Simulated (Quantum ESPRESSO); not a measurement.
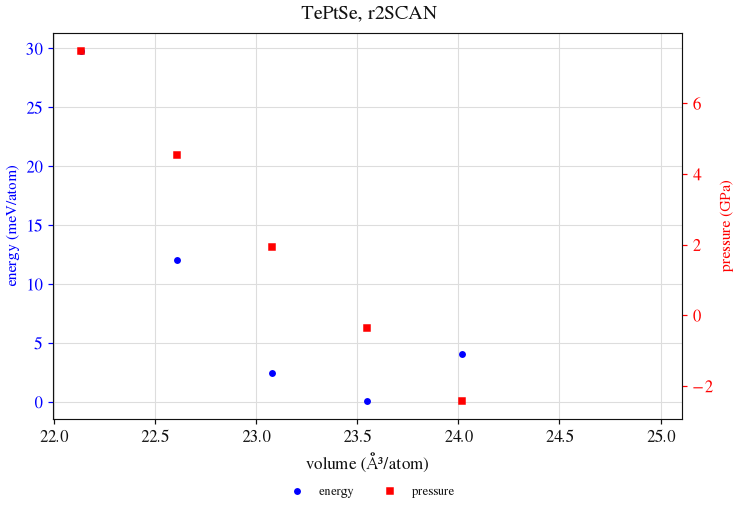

The picture above shows the energy and pressure against volume for TePtSe, space group P3m1 (No. 156).

Cell as given: a = 3.908 Å, b = 3.908 Å, c = 5.342 Å, α = 90.00°, β = 90.00°, γ = 120.00°; 3 atoms.

Method: plane-wave DFT, no spin polarisation; energies at scaled volumes of the given cell, shape and fractions fixed, counted from the fit's minimum, third-order Birch-Murnaghan fit (Quantum ESPRESSO 7.5). Level: r2SCAN.

k mesh 4×4×3; occupations Fermi–Dirac; smearing width 0.05 eV; potentials SG15 PBE 1.2; wave cutoff 952.4 eV; density cutoff 3810 eV.

The points at volume 24.49 Å³/atom and 24.96 Å³/atom are left out of the plot. What values does the calculation give there?

```
volume (Å³/atom)  energy (meV/atom)  pressure (GPa)
           24.49              13.82           -4.24
           24.96              28.57           -5.85
```

Keep in mind: coarse k mesh; potentials made for another functional; spin-orbit coupling left out, heavy elements; the atomic fractions, and in a volume scan the shape, are frozen while scaling, which makes layered, chain and framework solids too stiff.

Cost: the r2SCAN equation of state behind this (3 atoms in its input) took 10 min on 2 MPI ranks of Intel Xeon 6975P-C (Granite Rapids). The command was `OMP_NUM_THREADS=1 mpirun -n 2 pw.x -nk 2 -in pw.in > pw.out`. The host was shared, so the time is rough.
